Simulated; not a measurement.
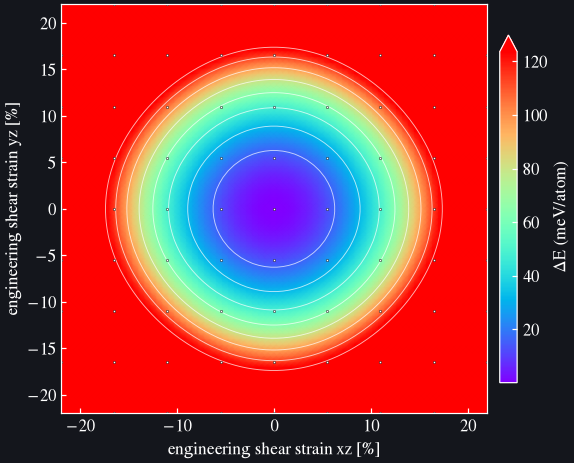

TaRu (Pm-3m, No. 221; 2 atoms in the cell). 
- The energy is mapped over two homogeneous strains (x, y and z along the cube axes).
- First axis: engineering shear strain xz. Second axis: engineering shear strain yz.
- Nothing is relaxed (symmetry fixes all fractional coordinates).
- Grid: 9 × 9 points; 15 points were computed and 66 follow by symmetry.
- Points are written as (first, second).
- Energies: meV/atom, counted from the lowest grid point.
- All numbers below come from an electronic-structure code, DFT PBE, scalar-relativistic, plane waves, PAW. Settings: cutoff 420 eV, k-mesh 14×14×14, gaussian smearing 0.15 eV, no spin polarisation.

Drawn: a smooth colour map with a few white contour lines, dots at the grid points, one colour for all values above the top of the scale. Between grid points the surface is interpolated.

### Where is the minimum, and how stiff is the crystal against these two strains (in GPa)?

The interpolated minimum is at 0.0 % and 0.0 %. Divided by the cell volume of 32.0 Å³, the second derivatives of the energy there are about 83 GPa along the first strain and 83 GPa along the second, with a cross term of about 0 GPa (clamped ions). Round the minimum the contours are nearly round: the two directions are equally stiff and uncoupled.

Cost: the run behind this (2 atoms in its input) took 5 min (wall time) on one thread of Arm Neoverse V2. The command was `dft run input.yaml --threads 1 --pin off --max-ram 2048MiB --backend cpu --events-out ev --progress --plain --runs-dir out`. The host was shared, and the program was a development build.
